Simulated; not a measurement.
System: Cs.

```
CELL_PARAMETERS angstrom
3.97815 -3.97815 0.00000
3.97815 3.97815 0.00000
0.00000 0.00000 5.64397
ATOMIC_POSITIONS crystal
Cs 0.00000 0.00000 0.00000
Cs 0.50000 0.00000 0.50000
Cs 0.50000 0.50000 0.00000
Cs 0.00000 0.50000 0.50000
```

Space group I4/mmm; a structure from a database of computed crystals, not necessarily the ambient phase; computed pressure about 5 GPa in this cell.

Level of theory: Kohn-Sham DFT of a periodic cell, PBEsol, built-in PAW.

> What will maps of the valence pseudo-density and electron localisation function show?

Cs–Cs (3.98 Å): ρ is about 0.05 e/Å³ halfway; the ELF is about 0.05 at the midpoint: no shared electron pair shows on this line.

> Does the calculation make it a metal, or give it a gap?

It has no gap at the Fermi level in this calculation.

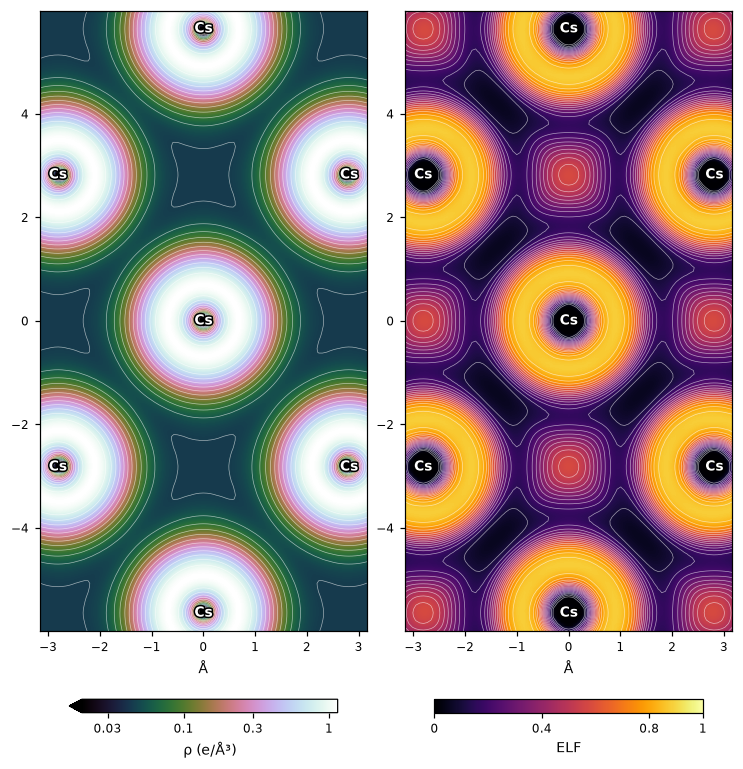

Computed valence pseudo-density and electron localisation function on the (010) plane of the standardised cell, in this order. 

The density is the valence pseudo-density of a PAW calculation; it isn't the true density close to the nuclei.

Run time: the PBEsol cell relaxation behind this needed 19 s on 2 threads of Arm Neoverse V1, with a peak memory of 0.4 GiB. Command: `dft run input.yaml --threads 2 --pin off --max-ram 5632MiB --backend cpu --events-out ev --progress --plain --runs-dir out`. The host was shared with other jobs. The program was a development build.
